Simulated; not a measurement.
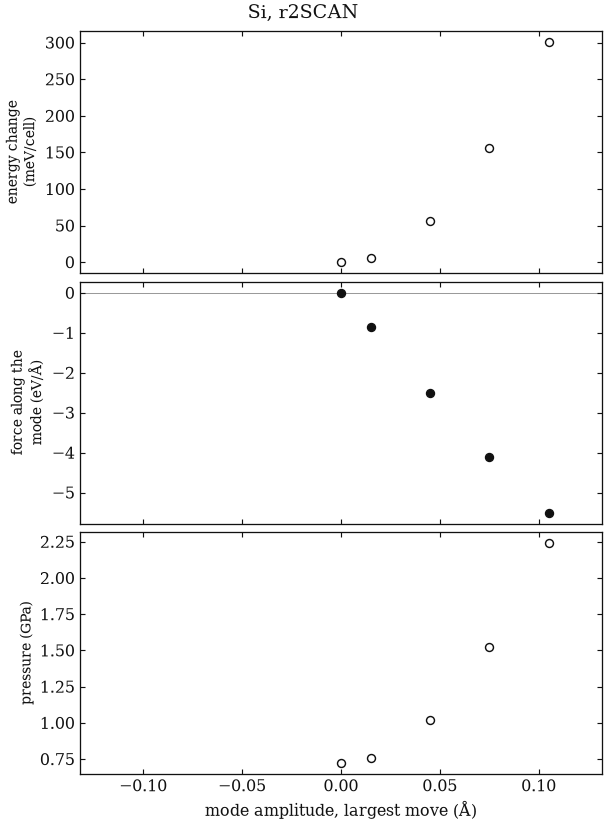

The picture above shows the energy change, force along the mode and pressure against mode amplitude for Si, space group Fd-3m (No. 227).

Starting cell:
```xyz
2
Lattice="0.0000 2.7155 2.7155 2.7155 0.0000 2.7155 2.7155 2.7155 0.0000" Properties=species:S:1:pos:R:3 pbc="T T T"
Si    2.7155    2.7155    2.7155
Si    4.0732    4.0732    4.0732
```

Displacement pattern for amplitude 1 (x, y, z for each atom, in the order of the cell):
```csv
atom,x,y,z
Si1,0.00,0.00,1.00
Si2,0.00,0.00,-1.00
```

How it was computed, with an electronic-structure code: a normal mode of the cell frozen into a crystal at growing amplitude, by plane-wave density functional theory with PAW datasets, free energies less that of the undisturbed cell, pressure positive in compression; scalar-relativistic. Level: r2SCAN, no spin polarisation.

wave cutoff 500 eV; k mesh 10×10×10; occupations Gaussian; smearing width 0.05 eV; k shift (0, 0, 0) (mesh steps); start as given.

The points at mode amplitude −0.09, −0.03, 0.06 and 0.12 follow from computed ones by symmetry.

The points at mode amplitude −0.120 Å, −0.090 Å, −0.060 Å, −0.030 Å, 0.030 Å, 0.060 Å, 0.090 Å and 0.120 Å are left out of the plot. What values does the calculation give there?

```csv
"mode amplitude, largest move (Å)",energy change (meV/cell),force along the mode (eV/Å),pressure (GPa)
-0.120,388.4,6.2,2.717
-0.090,223.1,4.8,1.847
-0.060,100.6,3.3,1.237
-0.030,25.3,1.7,0.854
0.030,25.3,-1.7,0.854
0.060,100.6,-3.3,1.237
0.090,223.1,-4.8,1.847
0.120,388.4,-6.2,2.717
```

Caveats: gap closes along the scan on a mesh chosen for the insulator; reference crystal is not relaxed.

Timing: 9 of the runs behind this (r2SCAN single point; inputs of 2 atoms) needed 1.7 to 3.8 s of wall time each (median 3.5 s), on 1 to 2 threads of Intel Xeon 6975P-C (Granite Rapids) or virtual AMD Turin (Zen 5). Launch command of the longest: `dft run input.yaml --threads 2 --pin off --max-ram 5120MiB --backend cpu --events-out ev --progress --plain --runs-dir out`. The hosts were shared, and the program was a development build.
